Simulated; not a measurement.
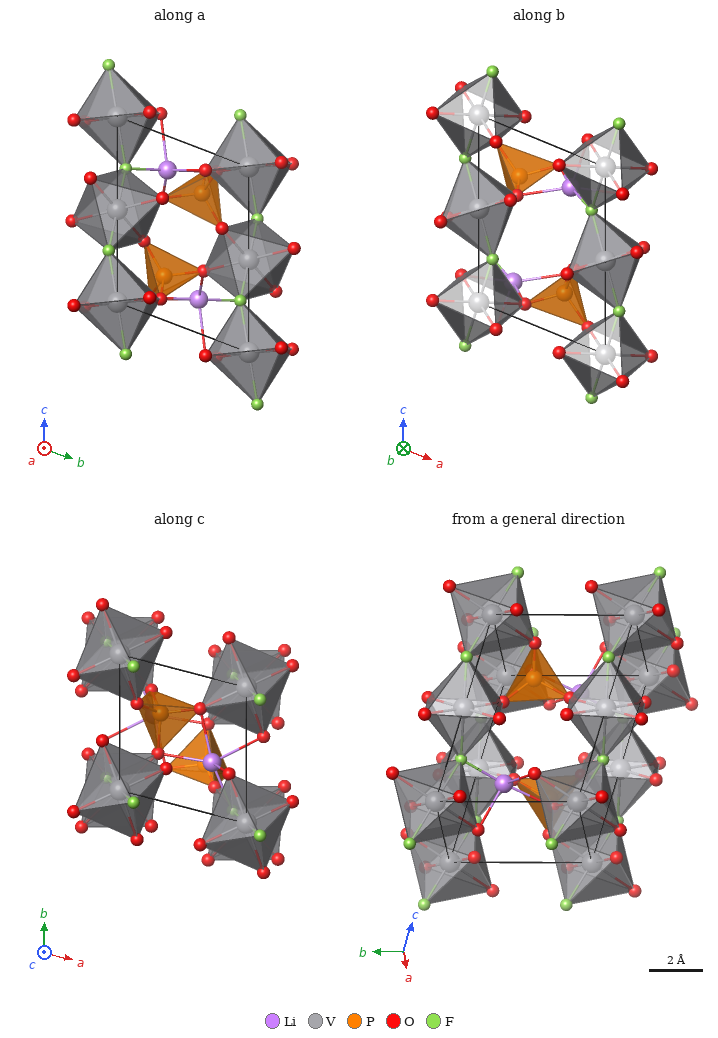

Figure: polyhedral view along the a axis, along the b axis, along the c axis and from a general direction. The conventional unit cell is drawn as a box. A few atoms beyond the faces are included.

The box has a = 5.24 Å, b = 5.39 Å, c = 7.43 Å, α = 106.89°, β = 108.74°, γ = 97.81°.

Sticks mark F–Li up to 2.41 Å, F–V up to 2.50 Å, Li–O up to 2.52 Å, O–P up to 2.01 Å, O–V up to 2.51 Å (cut-off distances).

The composition is LiVPO4F.

### Which space group does it belong to?

P-1 (No. 2).

### What lies around F?

Each F has two V and one Li (about 2.0 Å to V, 2.0 Å to Li).

### Describe the environment of the V atoms.

Each V has four O and two F in an octahedral arrangement (about 2.0 Å to O, 2.0 Å to F).

### Does the bonding give isolated units, chains, sheets or a framework?

The bonds build a three-dimensional framework.

The structure comes from a structure listed in the Materials Project. The atoms were relaxed in a fixed cell with DFT, PBE, plane-wave PAW, scalar-relativistic.

Time and hardware: the run behind this (16 atoms in its input) needed 12 min on one thread of Intel Xeon at 2.5 GHz (Skylake/Cascade Lake), with a peak memory of 0.69 GiB. The host was shared with other jobs. The program was a development build.
